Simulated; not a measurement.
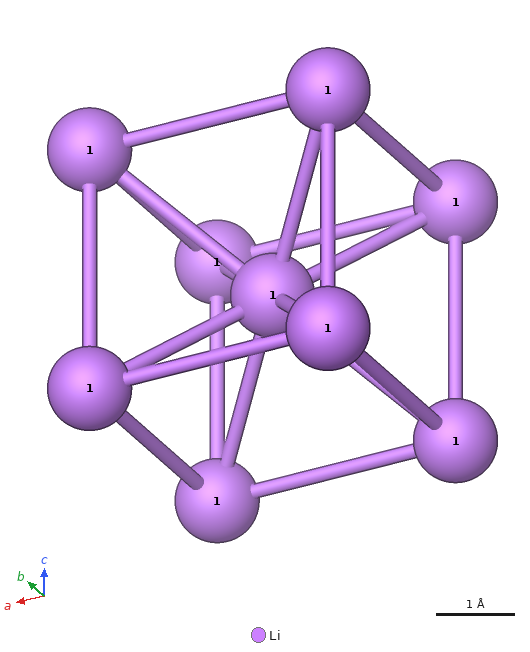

The starting point is a symmetric starting cell of Li. Style: ball-and-stick. Shown: the conventional cell (2 times the calculation's cell), from a free direction. Lengths and directions refer to the drawn axes.

All numbers below come from DFT PBE, scalar-relativistic, plane waves, PAW. Set-up: plane-wave cutoff 420 eV; k-point mesh 16 × 16 × 16; occupations gaussian; smearing width 0.1 eV; no spin polarisation.

Now this is done to it. All lengths are scaled by +4.1 % (volume +12.9 %), the atoms keeping their fractional coordinates. No relaxation follows. The starting cell wasn't computed here and needn't be at equilibrium, so the pressure needn't be due to the change alone.

What is the effect?

The pressure is −1.8 GPa (not all of it need come from the change, since the unchanged cell can be under pressure at this level too). All forces vanish by symmetry. Among the bonded contacts that change: Li–Li 3.500 → 3.644 Å, Li–Li 3.031 → 3.156 Å. The space group stays Im-3m (No. 229).

Drawn alike, the variant:

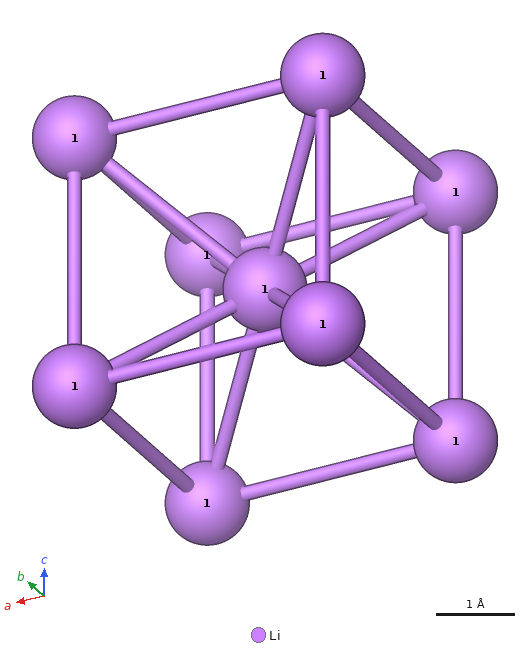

The PBE single point behind this needed 1.9 s on one thread (processor not recorded). Launch command: `dft run input.yaml --threads 1 --pin off --max-ram 1331MiB --backend cpu --events-out ev --progress --plain --runs-dir out`. The program was a development build.
